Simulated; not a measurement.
LaGaO3

```
La Ga O
1.0
     3.87815    0.00000    0.00000
     0.00000    3.87815    0.00000
     0.00000    0.00000    3.87815
La Ga O
1 1 3
Cartesian
  1.9391 1.9391 1.9391
  0.0000 0.0000 0.0000
  0.0000 1.9391 0.0000
  0.0000 0.0000 1.9391
  1.9391 0.0000 0.0000
```

Space group Pm-3m; a cell that goes back to a database of computed crystals (as listed there, or changed since), not necessarily the ambient phase; started from the database structure prototype, which need not be the ambient phase.

All numbers below come from DFT, PBE0, plane waves, PAW.

What can the converged valence pseudo-density and electron localisation function tell about the bonding?

Answer. Ga–O (1.94 Å): the density is about 0.68 e/Å³ at the midpoint; the ELF peaks at about 0.85 in the valence shell of O, 0.6 Å from its nucleus, and is about 0.30 at the midpoint.
La–O (2.74 Å): ρ is about 0.22 e/Å³ halfway; the ELF is about 0.10 at the midpoint (a closed-shell, largely ionic contact).

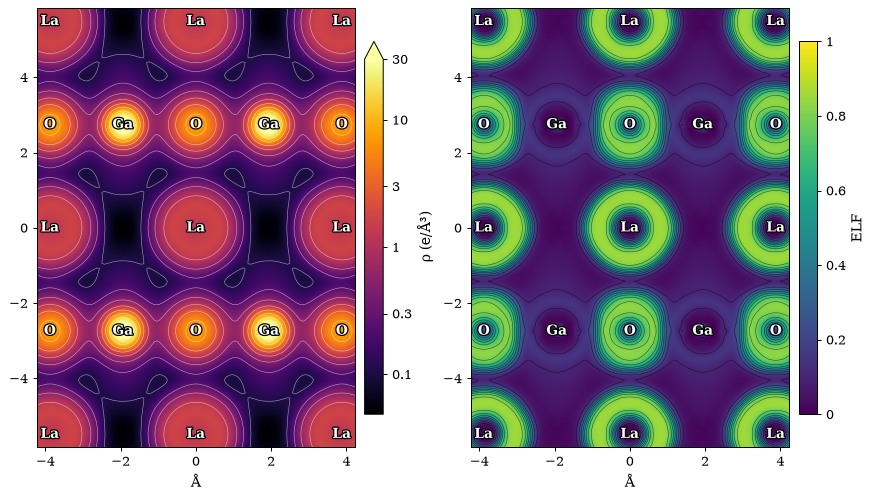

Computed valence pseudo-density and electron localisation function on the (110) plane of the conventional cell, in this order. 

In a PAW calculation such maps are meaningful between the atoms, not at the nuclei.

The PBE0 single point behind this (5 atoms in its input) took 27 s (wall time) on 4 threads of Arm Neoverse V1, with a peak memory of 1.1 GiB. The command was `dft run input.yaml --threads 4 --pin off --max-ram 5529MiB --backend cpu --events-out ev --progress --plain --runs-dir out`. The host was shared, and the program was a development build.
